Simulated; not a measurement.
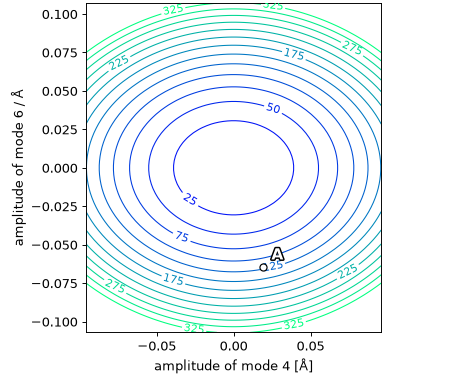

Ir (Fm-3m, No. 225; 2 atoms in the cell). The energy is mapped over two normal modes frozen in (zone-centre modes of the 2-atom cell of this scan, which folds in the wave vector (0, 1/2, 1/2) of the primitive cell). Coordinates scanned: (1) amplitude of mode 4 (152 cm⁻¹), largest displacement; (2) amplitude of mode 6 (193 cm⁻¹), largest displacement. Nothing is relaxed (the cell and all other modes fixed). The scan uses an 11 × 11 grid; 36 points were computed and 85 follow by symmetry. Points are written as (first, second). Energies are in meV per cell, from the lowest grid point. Method: DFT LDA, scalar-relativistic, plane waves, PAW. Settings: cutoff 420 eV, k-mesh 16×16×12 in the order of the run's cell vectors, gaussian smearing 0.15 eV, no spin polarisation.

Drawn: contour lines labelled in meV (none above 325), the point A. Between grid points the surface is interpolated.

Q: Is A at rest? If not, where is it pushed?

A: A, at (0.019 Å, −0.064 Å), is not a stationary point. The computed force is 680 meV for each Å towards smaller values of the first coordinate and 3600 meV for each Å towards larger values of the second coordinate.

PAW datasets: the set soft_1.

The run behind this (2 atoms in its input) needed 13 min (wall time) on 2 threads of Arm Neoverse N1. The command was `dft run input.yaml --threads 2 --pin off --max-ram 4096MiB --backend cpu --events-out ev --progress --plain --runs-dir out`. The host was shared, so the time is rough. The program was a development build.
